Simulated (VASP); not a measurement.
## A series of single points on InPd

System: InPd (2 atoms in the cell).
Method: Kohn-Sham DFT of a periodic cell, PBEsol, VASP PAW PBE potentials, recommended, no spin polarisation (VASP 6.6.1).

The 7 runs differ only in the geometry, by an even scaling of the cell at fixed fractional positions. The structure derives from a Materials Project entry.

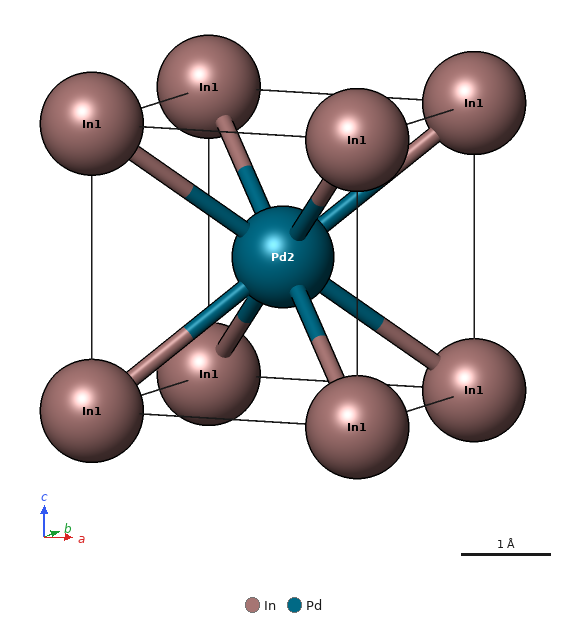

Figure 1. The structure of run 4 (ball-and-stick view of the cell of the calculation, seen slightly off an axis; atoms are numbered from 1 in the order of the input). An atom can appear more than once, as a periodic image.

### INCAR of run 4
```
ALGO = Normal ; EDIFF = 1E-7
ENCUT = 520 ; GGA = PS
ISIF = 2 ; ISMEAR = -1
LASPH = T ; LCHARG = F
LREAL = F ; LWAVE = F
NBANDS = 18 ; NELM = 80
PREC = Accurate ; SIGMA = 0.05
```

### KPOINTS of run 4
```
k-points
0
Gamma
  8 8 8
```

### POSCAR of run 4
```
InPd
1.0
    3.2718847800      0.0000000000      0.0000000000
    0.0000000000      3.2718847800      0.0000000000
    0.0000000000      0.0000000000      3.2718847800
In Pd
1 1
Direct
    0.0000000000      0.0000000000      0.0000000000
    0.5000000000      0.5000000000      0.5000000000
```

Command:
```bash
cat potpaw_PBE.64/In_d/POTCAR potpaw_PBE.64/Pd/POTCAR > POTCAR
mpirun -np 1 vasp_std > vasp.out
```

Lattice vectors (Å) and fractional positions of run 4:
```
   3.271885    0.000000    0.000000
   0.000000    3.271885    0.000000
   0.000000    0.000000    3.271885
In  0.000000  0.000000  0.000000
Pd  0.500000  0.500000  0.500000
```

Run 6 differs from it as follows:
```diff
-    3.2718847800      0.0000000000      0.0000000000
-    0.0000000000      3.2718847800      0.0000000000
-    0.0000000000      0.0000000000      3.2718847800
+    3.3149408331      0.0000000000      0.0000000000
+    0.0000000000      3.3149408331      0.0000000000
+    0.0000000000      0.0000000000      3.3149408331
```

### Results, with one run withheld

| run | volume per atom (Å³) | free energy per atom, from the lowest run given (meV) | pressure (GPa) |
| --- | --- | --- | --- |
| 1 | 16.462 | 12.67 | 6.14 |
| 2 | 16.813 | 2.83 | 2.72 |
| 3 | 17.163 | 0.00 | −0.28 |
| 4 | 17.513 | 3.31 | −2.89 |
| 5 | 17.863 | 11.97 | −5.19 |
| 6 | 18.214 | ? | ? |
| 7 | 18.564 | 42.84 | −8.93 |

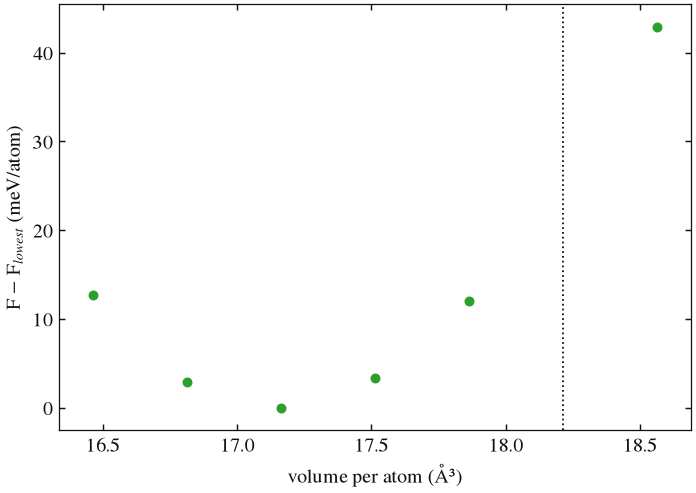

Figure 2. Free energy per atom of the runs given; the dotted line marks run 6.

Estimate the energy of run 6 from the others.

A cubic polynomial in V^(−2/3) (the Birch–Murnaghan form), fitted to the 6 runs given, misses them by at most 0.01 meV per atom. With x = V^(−2/3) − 0.14908 Å⁻², it reads F = 1.301 − 1947.2 x + 7.2053e+05 x² + 3.6053e+06 x³ (meV per atom). At run 6 it gives 25.37 meV per atom, and the run itself gives 25.35. The slope of the fit gives a pressure −dF/dV of −7.10 GPa there, and the run prints −7.21 GPa. The two needn't agree exactly: the fit is approximate, and the printed stress carries an error of its own. The fit has its minimum at 17.142 Å³ per atom, where V d²F/dV² gives 138 GPa: the bulk modulus at this level, since symmetry fixes the shape and the positions.

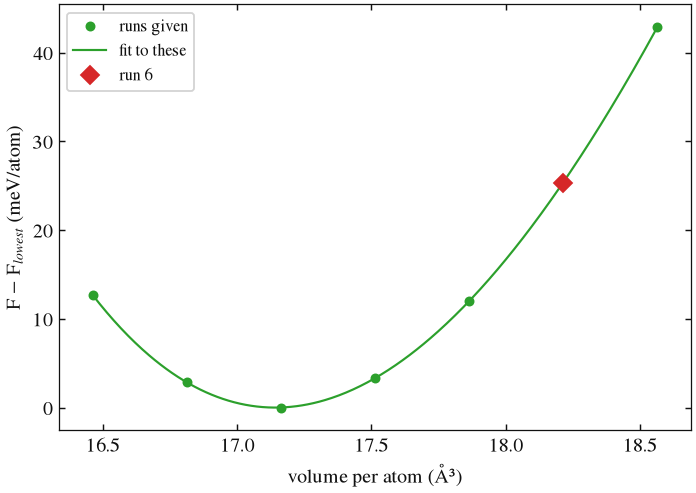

Figure 3. The fit and the withheld run.

### OSZICAR and lines of OUTCAR (run 6)
```
N       E                     dE             d eps       ncg     rms          rms(c)
DAV:   1     0.168893175969E+03    0.16889E+03   -0.11117E+04  1284   0.166E+03
DAV:   2    -0.547154742112E+00   -0.16944E+03   -0.16264E+03  1284   0.366E+02
DAV:   3    -0.100079580059E+02   -0.94608E+01   -0.93726E+01  1416   0.906E+01
DAV:   4    -0.102216255728E+02   -0.21367E+00   -0.21352E+00  1498   0.123E+01
DAV:   5    -0.102319240080E+02   -0.10298E-01   -0.10298E-01  1700   0.261E+00    0.615E+00
DAV:   6    -0.100066282567E+02    0.22530E+00   -0.65881E-01  1364   0.979E+00    0.268E+00
DAV:   7    -0.996645698474E+01    0.40171E-01   -0.81048E-02  1652   0.471E+00    0.152E+00
DAV:   8    -0.995523217596E+01    0.11225E-01   -0.28655E-02  1526   0.164E+00    0.398E-01
DAV:   9    -0.995417593717E+01    0.10562E-02   -0.20396E-03  1620   0.702E-01    0.741E-02
DAV:  10    -0.995415968225E+01    0.16255E-04   -0.43947E-05  1808   0.860E-02    0.244E-02
DAV:  11    -0.995415865064E+01    0.10316E-05   -0.39579E-06  1374   0.181E-02    0.528E-03
DAV:  12    -0.995415893864E+01   -0.28800E-06   -0.34348E-07  1522   0.566E-03    0.154E-03
DAV:  13    -0.995415893892E+01   -0.27967E-09   -0.10941E-08   680   0.115E-03
   1 F= -.99541589E+01 E0= -.99490412E+01  d E =-.102356E-01
[... from OUTCAR:]
  free energy    TOTEN  =        -9.95415894 eV
  energy without entropy =       -9.94392338  energy(sigma->0) =       -9.94904116
 E-fermi :   9.6232     XC(G=0): -12.1826     alpha+bet :-16.0388
  free  energy   TOTEN  =        -9.9541589389 eV
  energy  without entropy=       -9.9439233833  energy(sigma->0) =       -9.94904116
```

Wall-clock times with 2 atoms in the input: PBEsol single point, 10 s; PBEsol equation of state (6 runs), 9.5 to 17 s each. They ran on one MPI rank of Intel Xeon 6975P-C (Granite Rapids). The times give a sense of scale, and aren't a controlled comparison. The hosts were shared, so the times are rough.
